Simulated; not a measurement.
System: SiO₂, space group Imma (No. 74).

Input of the run:
```
crystal:
  lattice:
    - [-2.6319089795, 4.7886296563, 4.4592606728]
    - [2.6319089795, -4.7886296563, 4.4592606728]
    - [2.6319089795, 4.7886296563, -4.4592606728]
  atoms:
    - { symbol: Si, position: [0.9291426831, 0.8446581875, 0.0844844956] }
    - { symbol: Si, position: [0.7398263081, 0.1553418125, 0.5844844956] }
    - { symbol: Si, position: [0.0708573169, 0.1553418125, 0.9155155044] }
    - { symbol: Si, position: [0.2601736919, 0.8446581875, 0.4155155044] }
    - { symbol: O, position: [0.1309865434, 0.8809865434, 0.25] }
    - { symbol: O, position: [0.8690134566, 0.1190134566, 0.75] }
    - { symbol: O, position: [0.791761886, 0.5, 0.791761886] }
    - { symbol: O, position: [0.208238114, 0.0, 0.708238114] }
    - { symbol: O, position: [0.208238114, 0.5, 0.208238114] }
    - { symbol: O, position: [0.791761886, 0.0, 0.291761886] }
    - { symbol: O, position: [0.0, 0.0, 0.0] }
    - { symbol: O, position: [0.5, 0.0, 0.5] }
basis:
  ecutwfc: 420
kpoints:
  mp_grid: { grid: [6, 6, 6] }
hamiltonian:
  xc: pbesol
scf:
  occupations: { method: fixed }
output:
  eigenvalues: true
phonons:
  method: dfpt
  dielectric: true
  rigid_motions: translations
```

Command:
```bash
dft run input.yaml --threads 4 --pin off --max-ram 12288MiB --backend cpu --events-out ev --progress --plain --runs-dir out
```

How it was computed, with an electronic-structure code: infrared-active and silent optical phonons at the zone centre of an insulator with atoms at rest in the given cell, intensity summed over the level, zero macroscopic field, imaginary frequencies are negative; PAW. Level: PBEsol, no spin polarisation.

wave cutoff 420 eV; k mesh 6×6×6; occupations fixed; pressure 0 GPa.

Describe the result: the infrared spectrum of the zone-centre phonons.

One mode is imaginary, the softest at 62.2i cm⁻¹, so the structure is dynamically unstable. The strongest infrared line is at 1070.2 cm⁻¹, followed by 1096.8 (95 % of it), 1090.4 (89 % of it) and 404.7 (26 % of it).

| frequency (cm⁻¹) | infrared ((D/Å)²/amu) |
| --- | --- |
| −62.2 | 0.008 |
| 45.0 | 0 |
| 56.2 | 0 |
| 138.6 | 0 |
| 221.1 | 0 |
| 261.5 | 0.168 |
| 263.9 | 0.171 |
| 267.6 | 0 |
| 272.3 | 0 |
| 308.6 | 0 |
| 323.0 | 0 |
| 325.6 | 0.174 |
| 365.1 | 0 |
| 380.5 | 9.63 |
| 404.7 | 17.3 |
| 407.0 | 14 |
| 414.2 | 0 |
| 436.2 | 0 |
| 599.7 | 6.86 |
| 649.1 | 0 |
| 661.5 | 1.34 |
| 761.9 | 0 |
| 767.3 | 0 |
| 767.4 | 0 |
| 776.8 | 0 |
| 1068.6 | 0 |
| 1070.2 | 65.4 |
| 1080.9 | 0 |
| 1090.4 | 58.5 |
| 1096.8 | 61.9 |
| 1176.6 | 0 |
| 1200.2 | 3.94 |
| 1231.8 | 0 |

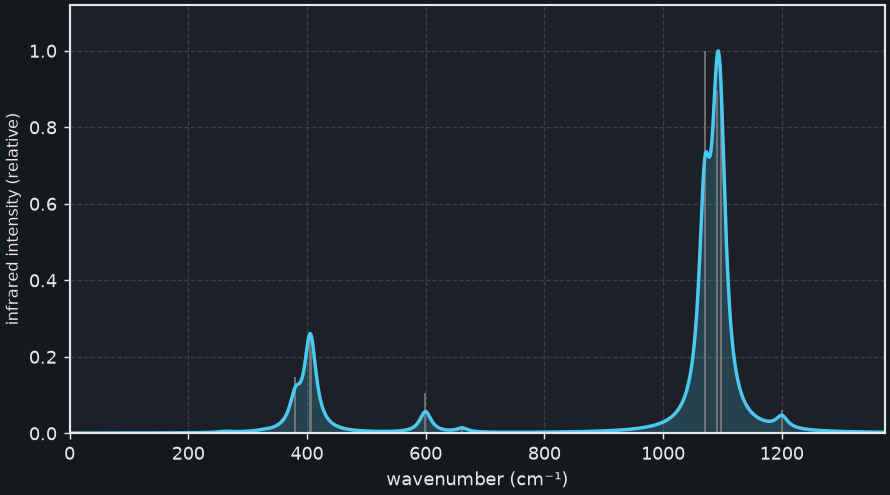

Lines are broadened by Lorentzians of 24 cm⁻¹ full width; the spectrum is scaled to its strongest line. These are zero-field (TO) frequencies; inactive modes don't show. Modes with imaginary frequency are left out of the spectrum.

Run time: the PBEsol phonon run behind this took 11 min (wall time) on 4 threads of Arm Neoverse V2, with a peak memory of 4.2 GiB. The host was shared, so the time is rough. The program was a development build.
